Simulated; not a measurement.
## Run report: TiSb, geometry relaxation

- system: TiSb (P6₃/mmc, 4 atoms in the cell)
- method: DFT r2SCAN, scalar-relativistic, plane waves, PAW, no spin polarisation

The structure derives from an entry of the Crystallography Open Database. It belongs to a series of runs on one base structure; here: volume × 0.94, shape and atoms relaxed.

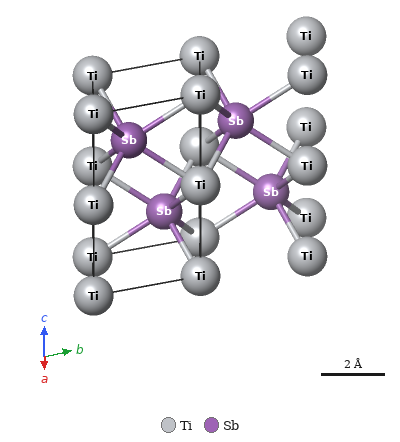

Figure 1. The input geometry (ball-and-stick view of the cell of the calculation, repeated 1 × 2 × 1, seen at an oblique angle). An atom can appear more than once, as a periodic image.

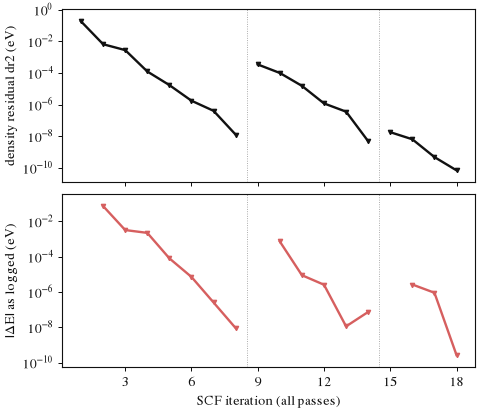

Figure 2. Convergence of the self-consistent field: density residual dr2 and size of the energy change against the SCF iteration. The dotted lines part the SCF passes of the relaxation: geometry steps, rejected trials and re-solves on a re-selected basis. The passes take 8, 6 and 4 iterations.

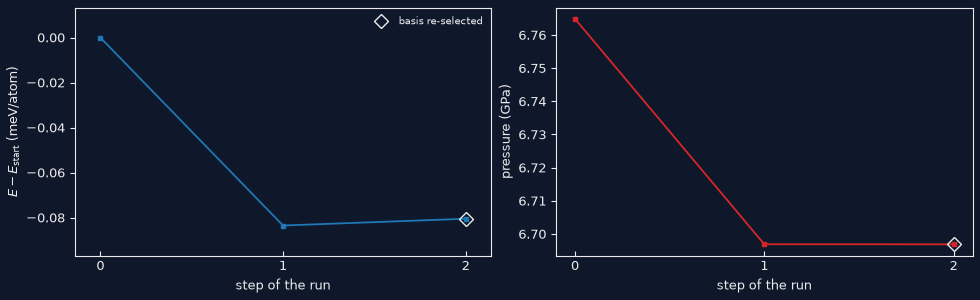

Figure 3. Progress of the relaxation, step by step (the first geometry is step 0 here and step 1 in the log). No atom moves by more than 0.005 Å relative to the cell. The space group stays P6_3/mmc (No. 194). The energy falls by 0.1 meV per atom in 1 geometry step. All forces vanish by symmetry, so only the cell relaxes. The pressure goes from 6.76 to 6.70 GPa. A last SCF at the same geometry on a re-selected plane-wave basis shifts the energy by +0.0 meV per atom. (Atoms are counted from 1 in the order of the input.)

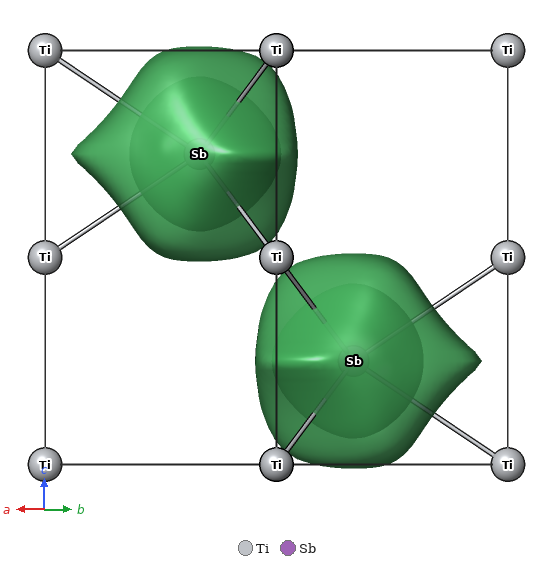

Figure 4. Isosurface of the ELF at 0.45 (green), seen along [110]. Core shells and regions of very low density are left out. Sticks mark near contacts. The outline is the cell set on symmetry axes. Values along some short contacts: Ti–Sb (2.75 Å): the ELF is about 0.50 at the midpoint; no shared electron pair. The fields are those of the smooth PAW valence density.

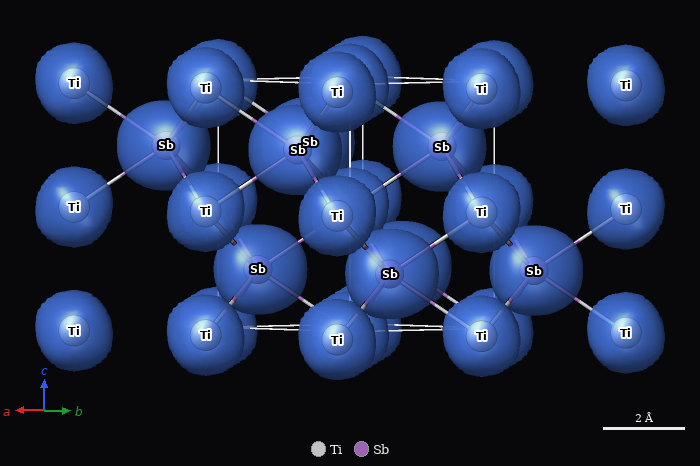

Figure 5. Isosurface of the valence charge density (pseudo) at 0.4 e/Å³ (blue), seen at an oblique angle. Sticks mark near contacts. The outline is the cell set on symmetry axes. At this value the density breaks into separate islands; it holds about 80 % of the electrons treated as valence (semicore included). It is pinched off along the Ti–Sb (2.75 Å) contacts. On the grid the lowest density along these lines, outside the cores, is 0.3 e/Å³ (Ti–Sb, 2.75 Å).

These pictures come from the run below.

### The input
```yaml
crystal:
  lattice:
    - [3.9602856429, 0.0, 0.0]
    - [-1.9801428215, 3.429707973, 0.0]
    - [0.0, 0.0, 6.0963077101]
  atoms:
    - { symbol: Ti, position: [0.0, 0.0, 0.0] }
    - { symbol: Ti, position: [0.0, 0.0, 0.5] }
    - { symbol: Sb, position: [0.3333333333, 0.6666666667, 0.25] }
    - { symbol: Sb, position: [0.6666666667, 0.3333333333, 0.75] }
basis:
  ecutwfc: 500
kpoints:
  mp_grid: { grid: [12, 12, 8] }
hamiltonian:
  xc: r2scan
scf:
  occupations: { method: gaussian, width: 0.1 }
output:
  forces: true
  stress: true
  eigenvalues: true
  write_density: true
  write_potential: true
  elf: true
  volumetric_format: npy
relax:
  adjacent_minimum: "off"
  f_tol: 0.01
  max_steps: 30
  cell: { stress_tol: 0.1, fix: [volume] }
```

Launch command:
```bash
dft run input.yaml --threads 1 --pin off --max-ram 2560MiB --backend cpu --events-out ev --progress --plain --runs-dir out
```

### What the program printed
```
Engine: dft, aarch64-unknown-linux-gnu
Pseudopotentials: kind: paw
Pseudopotential: Ti, paw, valence charge 12, recommended cutoff 500 eV (meta_gga), Ti.paw
Pseudopotential: Sb, paw, valence charge 15, recommended cutoff 500 eV (meta_gga), Sb.paw
Functional definition: r2SCAN
  parameter k0 = 0.174
  parameter k1 = 0.065
  parameter a1 = 4.9479
  exchange = r2scan_x(k0 = k0, k1 = k1, a1 = a1)
  correlation = r2scan_c
Crystal: 4 atoms, lattice volume = 82.804 Å³
Basis set: ecut = 500 eV, 2105 PW (Γ), exchange–correlation on 120×120×180 points (64 copies of the dense FFT grid, shifted against one another)
Bands: 33, of which v1, the nominal top of the filled ones, is band 27 counted from 1 (26 counted from 0)
Symmetry: 24 space group operations
Space group: P63/mmc (ITA 194), of the structure as read, at distance tolerance 4.4e-5 Å
k-points: 95 of 1152
Non-local potential: Ti, projectors of the file, l = 0: 3, l = 1: 2, l = 2: 3, l = 3: 1
Non-local potential: Sb, projectors of the file, l = 0: 2, l = 1: 2, l = 2: 2, l = 3: 2
PAW form: soft (Blöchl's): semilocal exchange-correlation on the pseudo side does not see the compensation charge
PAW frozen core: Ti, regenerated for the run's functional (the file was generated under x = pbe(κ = 0.804, μ = 0.2195149727645171), c = pbe(β = 0.06672455060314922))
PAW frozen core: Sb, regenerated for the run's functional (the file was generated under x = pbe(κ = 0.804, μ = 0.2195149727645171), c = pbe(β = 0.06672455060314922))
PAW one-centre angular grid: Ti, 590 points (default); XC on 160 Gauss nodes
PAW one-centre angular grid: Sb, 590 points (default); XC on 160 Gauss nodes
Initial density: superposition of atomic densities (neutral atoms: chi_scale 0, normalization atom), corrected by the library's trained network
Initial wavefunctions: pseudopotential atomic-orbital guess
Functional: x = r2scan, c = r2scan; τ floored in thin density (d = 2e-4 eV/Å³)
SCF iter   1: F=—  HF=-18009.115266 eV  |F-HF|=—  |Δ(HF+E_count)|=         —  Δρ=1.35e-2  dr2=1.82e-1  dr2_τ=2.61e-2  ethr=1.77e-3  ⟨swp⟩=5.9  Hψ=13645  notcnv=0
preconditioner: auto → Kerker (q_TF=auto, 2.541 Å⁻¹)  [metal: Δε(μ)=0.016 eV  Ē_g=5.857 eV  σ=0.100 eV  W_gap=0.09  n_scr=22 (ndim 8)  ℏωp=17.3 eV  f_vac=0.000  D(μ)=2.64/eV (n_scr^D=22)]
SCF iter   2: F=—  HF=-18009.190021 eV  |F-HF|=—  |Δ(HF+E_count)|=   7.48e-2  Δρ=3.72e-3  dr2=6.54e-3  dr2_τ=2.79e-3  ethr=3.38e-4  ⟨swp⟩=2.0  Hψ=6682  notcnv=0  defer=101
SCF iter   3: F=—  HF=-18009.193295 eV  |F-HF|=—  |Δ(HF+E_count)|=   3.27e-3  Δρ=2.31e-3  dr2=2.78e-3  dr2_τ=2.16e-4  ethr=1.21e-5  ⟨swp⟩=1.8  Hψ=3253  notcnv=0  defer=101
SCF iter   4: F=—  HF=-18009.195552 eV  |F-HF|=—  |Δ(HF+E_count)|=   2.26e-3  Δρ=3.60e-4  dr2=1.24e-4  dr2_τ=3.51e-6  ethr=5.15e-6  ⟨swp⟩=2.1  Hψ=4228  notcnv=0  defer=101
SCF iter   5: F=—  HF=-18009.195633 eV  |F-HF|=—  |Δ(HF+E_count)|=   8.14e-5  Δρ=1.29e-4  dr2=1.71e-5  dr2_τ=5.67e-7  ethr=2.30e-7  ⟨swp⟩=2.0  Hψ=3896  notcnv=0  defer=101
SCF iter   6: F=—  HF=-18009.195640 eV  |F-HF|=—  |Δ(HF+E_count)|=   7.17e-6  Δρ=3.42e-5  dr2=1.76e-6  dr2_τ=2.55e-8  ethr=3.17e-8  ⟨swp⟩=2.0  Hψ=3907  notcnv=0  defer=101
SCF iter   7: F=—  HF=-18009.195641 eV  |F-HF|=—  |Δ(HF+E_count)|=   2.56e-7  Δρ=1.64e-5  dr2=4.05e-7  dr2_τ=7.56e-9  ethr=3.26e-9  ⟨swp⟩=2.1  Hψ=3466  notcnv=0  defer=101
SCF iter   8: F=-18009.195641 eV  HF=-18009.195641 eV  |F-HF|=3.22e-9  |Δ(HF+E_count)|=   9.02e-9  Δρ=3.65e-6  dr2=1.27e-8  dr2_τ=6.48e-10  ethr=1.85e-10  ⟨swp⟩=13.1  Hψ=20822  notcnv=0
SCF 1 converged in 8 iterations: F = -18009.195641 eV  dr2 = 1.27e-8
  greatest PAW one-centre occupation: 1.001 electrons in one spin orbital (limit 2), on the Ti atom at site 1 (counted from 0), in its partial waves of l = 1
relax step   1: F+E_penalty+E_count = -18009.19564067 eV  Δ(F+E_penalty+E_count) = +0.000e0 eV  max|allowed force component| = 7.633e-17 eV/Å  Δτ_max = 0.0000 Å  P = +6.765 GPa  Ω = 82.804 Å³  fix = [volume]  reactions: volume +6.765 GPa  (8 SCF iters, dr2 threshold 1.00e-7 eV, accepted)
Initial density: handed on by an earlier stage of this run
Initial wavefunctions: those handed on with the density
iter 1 solved again at ethr=6.16e-7 eV; its pass at ethr=3.10e-3 eV (dr2=3.33e-4 eV) is discarded
SCF iter   1: F=—  HF=-18009.195252 eV  |F-HF|=—  |Δ(HF+E_count)|=         —  Δρ=6.03e-4  dr2=3.45e-4  dr2_τ=6.88e-4  ethr=6.16e-7  ⟨swp⟩=2.7  Hψ=15839  notcnv=0
preconditioner: auto → Kerker (q_TF=auto, 2.541 Å⁻¹)  [metal: Δε(μ)=0.007 eV  Ē_g=5.677 eV  σ=0.100 eV  W_gap=0.04  n_scr=22 (ndim 8)  ℏωp=17.3 eV  f_vac=0.000  D(μ)=2.87/eV (n_scr^D=22)]
SCF iter   2: F=—  HF=-18009.195987 eV  |F-HF|=—  |Δ(HF+E_count)|=   7.34e-4  Δρ=3.15e-4  dr2=1.00e-4  dr2_τ=2.49e-6  ethr=6.16e-7  ⟨swp⟩=2.0  Hψ=5245  notcnv=0
SCF iter   3: F=—  HF=-18009.195978 eV  |F-HF|=—  |Δ(HF+E_count)|=   9.00e-6  Δρ=1.12e-4  dr2=1.53e-5  dr2_τ=5.57e-7  ethr=1.85e-7  ⟨swp⟩=2.0  Hψ=3771  notcnv=0
SCF iter   4: F=—  HF=-18009.195975 eV  |F-HF|=—  |Δ(HF+E_count)|=   2.59e-6  Δρ=3.32e-5  dr2=1.19e-6  dr2_τ=5.44e-8  ethr=2.83e-8  ⟨swp⟩=2.0  Hψ=3994  notcnv=0
SCF iter   5: F=—  HF=-18009.195975 eV  |F-HF|=—  |Δ(HF+E_count)|=   1.13e-8  Δρ=2.12e-5  dr2=3.58e-7  dr2_τ=1.25e-8  ethr=2.20e-9  ⟨swp⟩=2.0  Hψ=3712  notcnv=0
SCF iter   6: F=-18009.195975 eV  HF=-18009.195975 eV  |F-HF|=4.51e-9  |Δ(HF+E_count)|=   7.43e-8  Δρ=2.58e-6  dr2=4.86e-9  dr2_τ=2.74e-10  ethr=2.57e-10  ⟨swp⟩=9.3  Hψ=20552  notcnv=0
SCF 2 converged in 6 iterations: F = -18009.195975 eV  dr2 = 4.86e-9
relax step   2: F+E_penalty+E_count = -18009.19597499 eV  Δ(F+E_penalty+E_count) = -3.343e-4 eV  max|allowed force component| = 2.197e-17 eV/Å  Δτ_max = 0.0000 Å  P = +6.697 GPa  Ω = 82.804 Å³  energy of the carried Pulay correction = +1.803e-5 eV  fix = [volume]  reactions: volume +6.697 GPa  (6 SCF iters, dr2 threshold 1.39e-7 eV, accepted)
Initial wavefunctions: pseudopotential atomic-orbital guess (no wavefunctions were taken with the density)
iter 1 solved again at ethr=9.64e-9 eV; its pass at ethr=3.10e-3 eV (dr2=5.21e-6 eV) is discarded
SCF iter   1: F=—  HF=-18009.195960 eV  |F-HF|=—  |Δ(HF+E_count)|=         —  Δρ=2.18e-5  dr2=1.81e-8  dr2_τ=7.24e-8  ethr=9.64e-9  ⟨swp⟩=4.0  Hψ=22766  notcnv=0
preconditioner: auto → Kerker (q_TF=auto, 2.541 Å⁻¹)  [metal: Δε(μ)=0.012 eV  Ē_g=5.679 eV  σ=0.100 eV  W_gap=0.07  n_scr=22 (ndim 8)  ℏωp=17.3 eV  f_vac=0.000  D(μ)=2.86/eV (n_scr^D=22)]
SCF iter   2: F=—  HF=-18009.195963 eV  |F-HF|=—  |Δ(HF+E_count)|=   2.67e-6  Δρ=1.11e-5  dr2=6.44e-9  dr2_τ=2.03e-8  ethr=3.36e-11  ⟨swp⟩=2.0  Hψ=5633  notcnv=0
SCF iter   3: F=—  HF=-18009.195963 eV  |F-HF|=—  |Δ(HF+E_count)|=   9.09e-7  Δρ=7.15e-7  dr2=4.84e-10  dr2_τ=3.78e-11  ethr=1.19e-11  ⟨swp⟩=2.0  Hψ=5146  notcnv=0
SCF iter   4: F=-18009.195963 eV  HF=-18009.195963 eV  |F-HF|=2.22e-10  |Δ(HF+E_count)|=  2.66e-10  Δρ=2.85e-7  dr2=7.00e-11  dr2_τ=5.72e-12  ethr=1.00e-12  ⟨swp⟩=7.5  Hψ=15307  notcnv=0
SCF 3 converged in 4 iterations: F = -18009.195963 eV  dr2 = 7.00e-11
  greatest PAW one-centre occupation: 1.001 electrons in one spin orbital (limit 2), on the Ti atom at site 0 (counted from 0), in its partial waves of l = 1
relax step   3: F+E_penalty+E_count = -18009.19596344 eV  Δ(F+E_penalty+E_count) = +1.155e-5 eV  max|allowed force component| = 3.932e-17 eV/Å  Δτ_max = 0.0000 Å  P = +6.697 GPa  Ω = 82.804 Å³  fix = [volume]  reactions: volume +6.697 GPa  stress off target by 4.81e-2 GPa on what of the cell is left free  SCF on the basis re-selected at this cell (its energy is not comparable with the rows above)  (4 SCF iters)
basis re-selected at this cell: Δ(F+E_penalty+E_count) = +1.155e-5 eV, ΔP = -0.000 GPa vs the last step (what re-selecting the basis moved, of the pressure what is left beyond the Pulay correction that the steps carried, after the strain that the cell walked since its last selection, with what the two solves' SCF thresholds leave and, on support functions, any second-order correction that the steps lacked; it is no measure of the basis error at this ecutwfc). This SCF's stress stands 4.81e-2 GPa from its target on what of the cell is left free (relax.cell.stress_tol is 1.00e-1 GPa) and its largest allowed force component is 3.93e-17 eV/Å (relax.f_tol is 1.00e-2 eV/Å): within both
SCF converged after 4 iterations
Free energy (F): -18009.195963 eV
Harris-Foulkes:  -18009.195963 eV  (|F-HF|=2.22e-10)
Internal energy: -18009.181684 eV  (E = F + TS)
E sigma→0 (E₀):  -18009.188824 eV
Entropy (-TS):   -0.014280 eV (-3.570 meV/atom)
Fermi energy:    13.406905 eV
--- Per-component energies (eV) ---
  E_band       = -606.536908
  E_kinetic    = 966.044724
  E_local      = -4545.667869  (includes V_loc(G=0)·N_el)
  E_nonlocal   = 746.497939
  E_hartree    = 2026.793370
  E_xc         = -444.052732
  E_vxc        = -475.858434  (∫ρ·V_xc dr)
  E_paw        = -11322.750778  (= ΣΔE_a)
  E_vpaw       = -1383.239117  (= ΣTr[D̂ρ^β])
  E_aug_tail   = 0.000184  (compensation charges beyond the density's cutoff)
  E_vtau       = 32.098570  (kinetic-family band-sum trace: ∫τ·v_τ [+ j·A + Jᵃ·Aᵃ] dr)
  E_ewald      = -5436.551681
  E_core_change = 0.505160  (= ΣΔE_core)
  E_smearing   = -0.014280  (= −TS)
  E_closure    = 0.000000  (closes the sum)
  Σ components = -18009.195963   (vs F -18009.195963, Δ=0.00e0)
--- Forces (eV/Å), atoms counted from 1 ---
  atom   1  Ti    -0.00000000    -0.00000000    -0.00000000
  atom   2  Ti    -0.00000000     0.00000000     0.00000000
  atom   3  Sb    -0.00000000     0.00000000    -0.00000000
  atom   4  Sb     0.00000000    -0.00000000     0.00000000
  max |Σ_I F_I| component: 2.78e-17 eV/Å
--- Stress (GPa, compression-positive) ---
        6.720945       0.000000       0.000000
       -0.000000       6.720945      -0.000000
        0.000000      -0.000000       6.648746
  P = ⅓ Tr σ = 6.6969 GPa (66.969 kbar)
--- Band table (eV; the first three rows and the last of 95) ---
  k-point 0: bands = ["-46.3720", "-46.3477", "-21.6882", "-21.6882", "-21.6609", "-21.6609", "-21.5623", "-21.3087", "-16.1712", "-16.1712", "-16.1340", "-16.1340", "-16.1298", "-16.1253", "-16.1253", "-16.1211", "-16.1085", "-16.1085", "1.0754", "3.8272", "7.3338", "10.4550", "10.4550", "12.0446", "13.1479", "13.1479", "13.3450", "13.3450", "14.5385", "14.5385", "14.8759", "14.8759", "15.2402"]
  k-point 1: bands = ["-46.3711", "-46.3486", "-21.6872", "-21.6872", "-21.6619", "-21.6619", "-21.5528", "-21.3185", "-16.1698", "-16.1698", "-16.1355", "-16.1355", "-16.1295", "-16.1246", "-16.1246", "-16.1214", "-16.1092", "-16.1092", "1.1397", "3.6107", "7.6418", "10.5155", "10.5155", "12.0185", "13.0305", "13.0305", "13.1904", "13.1904", "14.4779", "14.4779", "14.9999", "15.2244", "15.2244"]
  k-point 2: bands = ["-46.3685", "-46.3513", "-21.6842", "-21.6842", "-21.6649", "-21.6649", "-21.5257", "-21.3465", "-16.1658", "-16.1658", "-16.1396", "-16.1396", "-16.1285", "-16.1227", "-16.1227", "-16.1224", "-16.1109", "-16.1109", "1.3308", "3.1214", "8.3988", "10.6955", "10.6955", "11.8395", "12.4589", "12.4589", "13.3145", "13.3145", "14.2919", "14.2919", "14.5530", "15.6799", "15.9172"]
  k-point 94: bands = ["-46.3581", "-46.3581", "-21.6957", "-21.6957", "-21.6866", "-21.6866", "-21.4367", "-21.4367", "-16.1549", "-16.1549", "-16.1525", "-16.1525", "-16.1145", "-16.1145", "-16.1124", "-16.1124", "-16.1062", "-16.1062", "3.7068", "3.7068", "8.5576", "8.5576", "9.3262", "9.3262", "11.1074", "11.1074", "13.7308", "13.7308", "14.0418", "14.0418", "14.9698", "14.9698", "15.0701"]
--- Relaxed structure (2 steps of the walk, 2 accepted, 1 SCFs on fresh bases) ---
  F+E_penalty+E_count = -18009.19596344 eV   max|allowed force component| = 3.932e-17 eV/Å   (the final SCF, on the basis selected at the relaxed cell)
  cell:  # Å, volume = 82.8039 Å³
    - [3.951523668678604, 2.8803740737542676e-11, 0.0]
    - [-1.9757618343642465, 3.4221198807167523, 0.0]
    - [0.0, 0.0, 6.123373174753265]
  atoms:
    - { symbol: Ti, position: [1.984486852715044e-37, -1.096764491997315e-37, 3.290806699405373e-36] }
    - { symbol: Ti, position: [-2.6369190329068303e-37, 1.4989114723762093e-36, 0.49999999999999994] }
    - { symbol: Sb, position: [0.3333333333333333, 0.6666666666666667, 0.24999999999999997] }
    - { symbol: Sb, position: [0.6666666666666666, 0.3333333333333333, 0.75] }
```

### Trajectory as extended XYZ (Å, eV, eV/Å), 3 frames, from step=1 to step=3
```
4
Lattice="3.9603 0.0000 0.0000 -1.9801 3.4297 0.0000 0.0000 0.0000 6.0963" Properties=species:S:1:pos:R:3:forces:R:3 step=1 energy=-18009.19564 pressure_GPa=6.76
Ti    0.0000    0.0000    0.0000    0.0000   0.0000   0.0000
Ti    0.0000    0.0000    3.0482    0.0000   0.0000   0.0000
Sb    0.0000    2.2865    1.5241    0.0000   0.0000   0.0000
Sb    1.9801    1.1432    4.5722    0.0000   0.0000   0.0000
4
Lattice="3.9515 0.0000 0.0000 -1.9758 3.4221 0.0000 0.0000 0.0000 6.1234" Properties=species:S:1:pos:R:3:forces:R:3 step=2 energy=-18009.19597 pressure_GPa=6.70
Ti    0.0000    0.0000    0.0000    0.0000   0.0000   0.0000
Ti    0.0000    0.0000    3.0617    0.0000   0.0000   0.0000
Sb    0.0000    2.2814    1.5308    0.0000   0.0000   0.0000
Sb    1.9758    1.1407    4.5925    0.0000   0.0000   0.0000
4
Lattice="3.9515 0.0000 0.0000 -1.9758 3.4221 0.0000 0.0000 0.0000 6.1234" Properties=species:S:1:pos:R:3:forces:R:3 step=3 energy=-18009.19596 pressure_GPa=6.70
Ti    0.0000    0.0000    0.0000    0.0000   0.0000   0.0000
Ti    0.0000    0.0000    3.0617    0.0000   0.0000   0.0000
Sb    0.0000    2.2814    1.5308    0.0000   0.0000   0.0000
Sb    1.9758    1.1407    4.5925    0.0000   0.0000   0.0000
```

### Results in brief

```tsv
quantity	value
outcome	converged
space group (tolerance 0.01 Å)	P6₃/mmc (194)
electrons treated	54
free energy	−18009.1960 eV
Fermi energy	13.407 eV
gap on the k-point mesh	none (metallic)
pressure	6.70 GPa
final volume	82.80 Å³
largest force (length of the vector) at the end	under 0.001 eV/Å
final cell	a = 3.952 Å, b = 3.952 Å, c = 6.123 Å, α = 90.00°, β = 90.00°, γ = 120.00°
hardware	1 thread of Arm Neoverse V2, 24 GiB of memory available, shared host
wall time	90 s
peak memory	0.71 GiB
```

### Notes

The cell is under a pressure of 6.7 GPa at this level, so it is not at its volume of zero pressure.
